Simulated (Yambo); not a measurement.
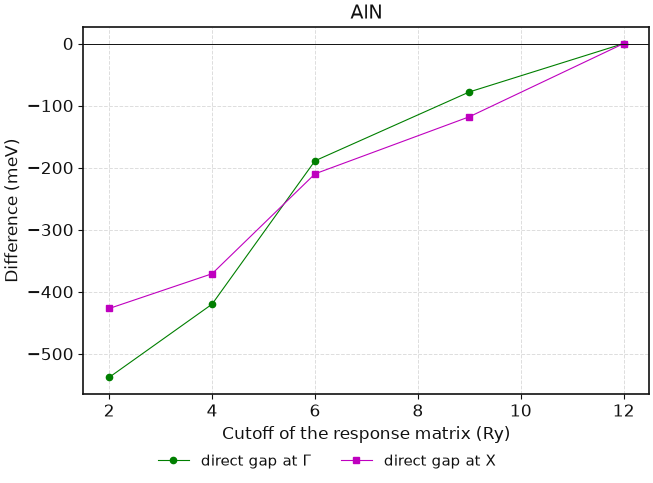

G0W0 gaps of zincblende AlN, space group F-43m (No. 216), 2 atoms in the primitive cell (cubic a = 4.368 Å) as the cutoff of the response matrix is raised, all else fixed. The plot shows differences from the last run. The smallest gap over the k points of the last run is less than these: 4.65 eV. Method: PBE, SG15 PBE 1.2, no spin polarisation, no spin-orbit coupling, 4×4×4 k mesh, 952 eV cutoff, fixed occupations (Yambo); in the last run, G0W0 with frequency dependence of W plasmon pole, bands in the response 308, bands in the self-energy 308, cutoff of the response matrix 12 Ry and cutoff of exchange and Vxc 70 Ry.

Q: Which cutoff of the response matrix is enough for 10 meV?

A: The direct gap at Γ starts −538 meV from the last run and still moves by 78 meV in the last step, from 9 Ry to 12 Ry. The direct gap at X starts −427 meV from the last run and still moves by 118 meV in the last step, from 9 Ry to 12 Ry.

| cutoff of the response matrix | direct gap at Γ (eV) | direct gap at X (eV) |
| --- | --- | --- |
| 2 Ry | 5.013 | 6.157 |
| 4 Ry | 5.131 | 6.213 |
| 6 Ry | 5.362 | 6.374 |
| 9 Ry | 5.473 | 6.466 |
| 12 Ry | 5.551 | 6.584 |

The k mesh is coarse (spacing up to 0.62 Å⁻¹), so the values aren't converged. The usual form of AlN is wurtzite. The settings that aren't varied aren't converged either.

Timing: 5 timed runs behind this (inputs of 2 atoms) took 1.7 to 3.3 min of wall time each (median 1.9 min), on one thread of Arm Neoverse V2. The hosts were shared, so the times are rough. The ground-state runs before Yambo's aren't counted.
